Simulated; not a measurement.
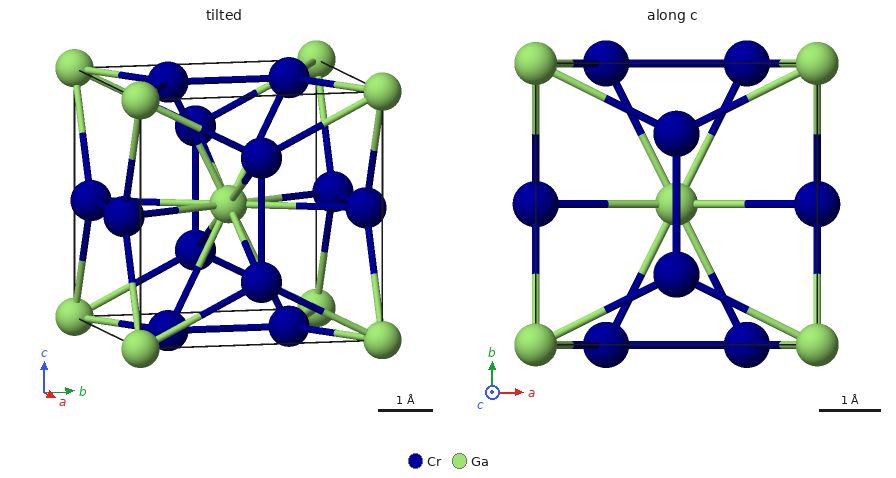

An orthographic ball-and-stick view of the structure, slightly off an axis and along the c axis. The parallelepiped is the conventional unit cell. Cell: a = 4.66 Å, b = 4.66 Å, c = 4.66 Å, α = 90.00°, β = 90.00°, γ = 90.00°.

Where the cell comes from: a structure as deposited in the Crystallography Open Database, scaled to 100.7 % of the listed volume. No relaxation was applied. It was the input of a calculation with the program.

Q: State composition, symmetry and coordination.

A: Chemical formula Cr3Ga. The structure has Pm-3n (No. 223) symmetry and a primitive cubic lattice. In terms of structure types, this is Cr₃Si (A15) type. Counting shared atoms by their share gives 6 Cr, 2 Ga, or 8 atoms. Every Cr atom has four Ga and two Cr (about 2.6 Å to Ga, 2.3 Å to Cr) as neighbours. The neighbours of Ga are twelve Cr at about 2.6 Å. Some metal-metal contacts may not be counted. The bonds build a three-dimensional framework.

Computational set-up: unnamed code, DFT, PAW plane waves, PBE, spin-orbit, 420 eV cutoff, k-points on a 7×7×7 grid, Fermi-Dirac smearing of 0.14 eV, no moments seeded, so the run stays non-magnetic, spinor wavefunctions.

Q: Does it come out as a metal, or with a gap?

A: No gap: in this calculation bands cross the Fermi level.

Q: Give the Bader charge of each element.

A: Cr +0.17 e; Ga -0.52 e.

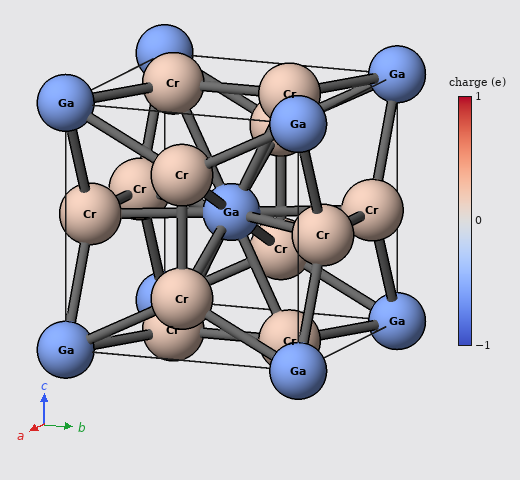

The atoms coloured by those charges. The run's cell of 8 atoms is drawn.

Q: Does the calculation find this structure at rest?

A: No. All forces vanish to within 0.01 eV/Å. The pressure is -8.5 GPa, so the cell would contract.

Run time: the run behind this (8 atoms in its input) took 40 s of wall time on 4 threads (processor not recorded). The program was a development build.
